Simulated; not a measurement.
# Calculations on HfOs

Part 1: Relaxation

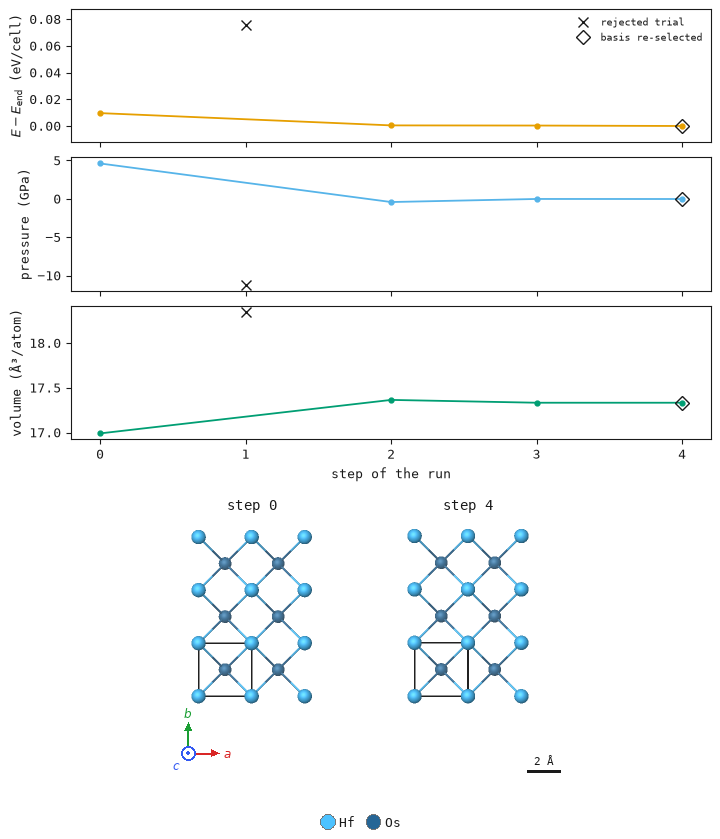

First and last geometry of a relaxation of crystalline HfOs (set up in Pm-3m), with the history of the run. Style: ball-and-stick. Shown: the cell of the calculation, repeated 2 × 3 × 1 with one cell outlined, along the c axis.

Computed with DFT PBE, scalar-relativistic, plane waves, PAW. Set-up: plane-wave cutoff 420 eV; k-point mesh 14 × 14 × 14; occupations gaussian; smearing width 0.1 eV; no spin polarisation; cell and atoms relaxed; force threshold 0.005 eV/Å; at most 80 steps.

Q: Did the run converge, and what did it change?

A: It converged. The atoms keep their places relative to the cell (all moves are under 0.005 Å). The drawn cell changes as follows: a = b = c 3.239 → 3.261 Å (+0.7 %); the volume changes by +2.0 %. Among the contacts that change: Hf–Hf 3.239 → 3.261 Å, Hf–Os 2.805 → 2.824 Å. The space group stays Pm-3m (No. 221). The energy falls by 9.6 meV per cell of the calculation in 2 accepted moves (4 points after the start). All forces vanish by symmetry, so only the cell relaxes. Pressure: 4.61 GPa at the start and −0.02 GPa at the end. The line search rejected the trial step at point 1 of the run, counted from 0. At 1 point the geometry stayed and the basis and grid were re-selected for the new cell (energy shift of 0.3 meV per cell of the calculation at most each time).

Part 2: A change

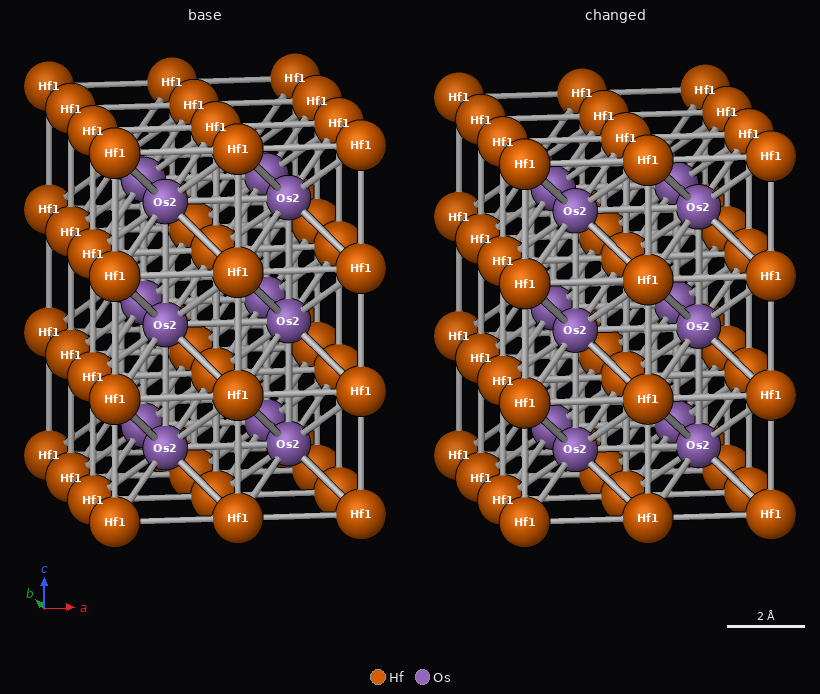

Left: crystalline HfOs (set up in Pm-3m). Right: the same structure after one change, at the same scale. The picture is a ball-and-stick view of the cell of the calculation, repeated 2 × 3 × 3 with one cell outlined, seen slightly off an axis.

Method: DFT PBE, scalar-relativistic, plane waves, PAW. Set-up: plane-wave cutoff 420 eV; k-point mesh 14 × 14 × 14; occupations gaussian; smearing width 0.1 eV; no spin polarisation.

### Which change leads from the left to the right?

Strain along c alone, −3.0 %, is applied. Symmetry leaves the atoms no freedom, so this is a single point.

### And its effect?

It costs 21.3 meV per atom. The pressure goes from 0.0 to 7.3 GPa. The principal stresses (compression positive) are 13.6 GPa along c and 4.1 GPa across it. All forces vanish by symmetry. Among the bonded contacts that change: Hf–Hf 3.261 → 3.163 to 3.261 Å, Os–Os 3.261 → 3.163 to 3.261 Å, Hf–Os 2.824 → 2.796 Å. The space group (tolerance 0.01 Å) goes from Pm-3m (No. 221) to P4/mmm (No. 123).

Part 3: Series

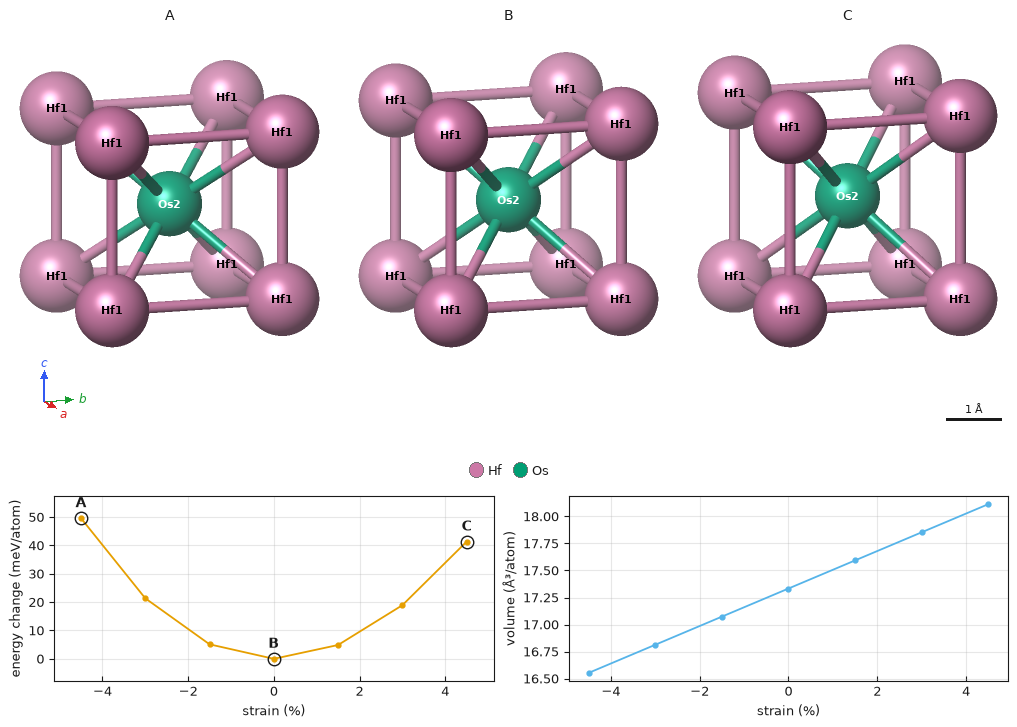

Members of a series of calculations on crystalline HfOs (set up in Pm-3m), marked on the first curve. Style: ball-and-stick. Shown: the cell of the calculation, slightly off an axis.

Computed with DFT PBE, scalar-relativistic, plane waves, PAW. Set-up: plane-wave cutoff 420 eV; k-point mesh 14 × 14 × 14; occupations gaussian; smearing width 0.1 eV; no spin polarisation.

Question: Which kind of strain is it, and how does the structure respond?

Answer: Strain along c alone, the other axes held, atoms relaxed. A (strain −4.5 %): energy change 49.6 meV/atom, volume 16.55 Å³ per atom. B (strain 0.0 %): energy change 0.0 meV/atom, volume 17.33 Å³ per atom. C (strain 4.5 %): energy change 41.3 meV/atom, volume 18.11 Å³ per atom. The rest compares A with C. The drawn cell changes as follows: a = b unchanged at 3.261 Å, c 3.114 → 3.407 Å (+9.4 %); the volume changes by +9.4 %. Among the bonded contacts that change: Hf–Hf 3.114 → 3.407 Å, Os–Os 3.114 → 3.407 Å, Hf–Os 2.782 → 2.867 Å.

Wall times with 2 atoms in the input, where recorded: PBE single point (7 runs), 5.6 to 16 s each on one thread (processor not recorded); PBE cell relaxation, 91 s on one thread of Intel Xeon at 2.5 GHz (Skylake/Cascade Lake). Launch command of the longest: `dft run input.yaml --threads 1 --pin off --max-ram 2560MiB --backend cpu --events-out ev --progress --plain --runs-dir out`. This isn't a like-for-like benchmark. Some hosts were shared, so the times are rough. The program was a development build.
